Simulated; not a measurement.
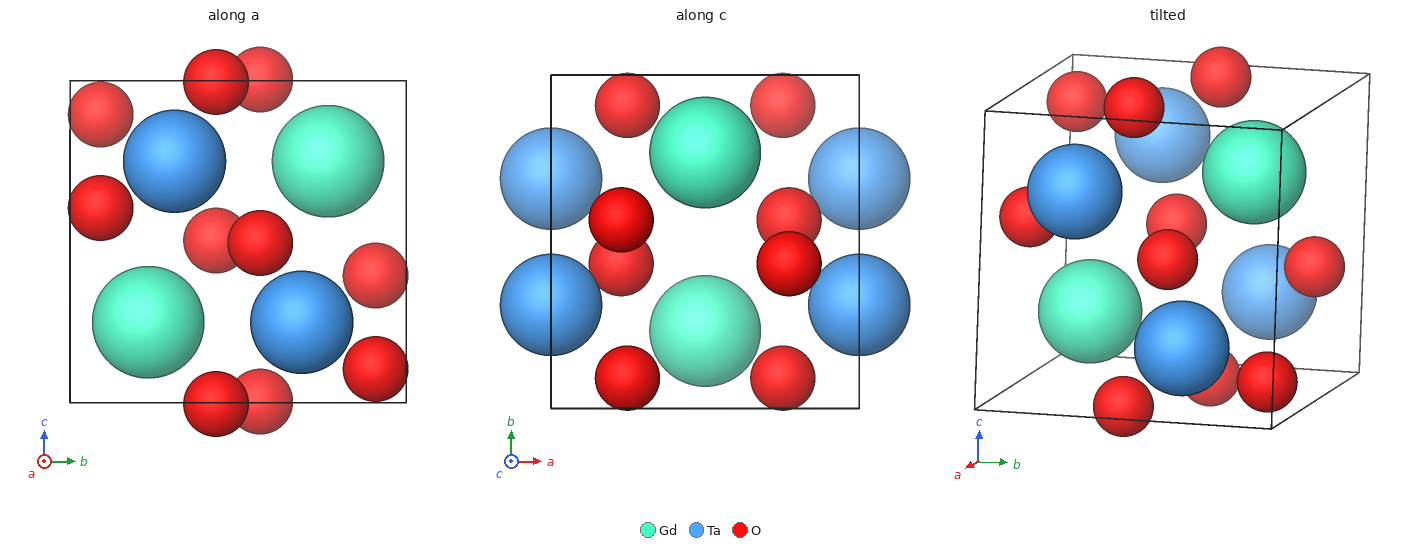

Crystal structure, spheres-only style, seen along the a axis, along the c axis and slightly off an axis. The conventional unit cell is outlined; an atom on or near a face, edge or corner is repeated at each equivalent position.

The lattice constants are a = 5.20 Å, b = 5.58 Å, c = 5.39 Å, α = 90.00°, β = 96.70°, γ = 90.00°.

### What is the chemical formula?

GdTaO4. The cell holds 2 Gd, 2 Ta, 8 O, counting shared atoms by their share.

### What is the Hermann-Mauguin symbol of the space group?

P2/c (No. 13), with Gd on 2f, Ta on 2e, O on 4g and O on 4g.

The initial geometry was a structure as deposited in the Crystallography Open Database. Earlier steps of the study may have refined or changed the cell and positions. It was run through an electronic-structure code as a DFT input.

Timing: the PBE single point behind this (12 atoms in its input) took 89 s of wall time on 4 threads of Arm Neoverse V2, with a peak memory of 1.5 GiB. The host was shared, so the time is rough. The program was a development build.
